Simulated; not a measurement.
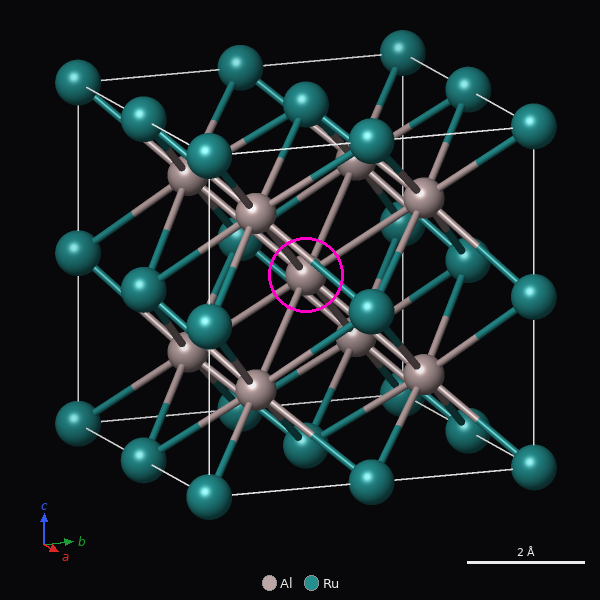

Ball-and-stick representation of a periodic structure, projected slightly off an axis. One supercell is framed, with atoms on its boundary repeated. The host is AlRu, in a cell of 16 sites, and the cell is neutral. A ring marks the defect's site.

**What kind of defect was put in?**

Aluminium on a ruthenium site (an antisite). It is bonded to eight Al in a cubic arrangement at about 2.7 Å. Some metal-metal contacts may not be counted.

The atoms were relaxed in the host's cell with DFT PBE, scalar-relativistic, plane waves, PAW.

Time and hardware: the PBE relaxation behind this took 14 s of wall time on 4 threads of Intel Xeon Platinum 8259CL (Skylake/Cascade Lake). Shared machine; development build.
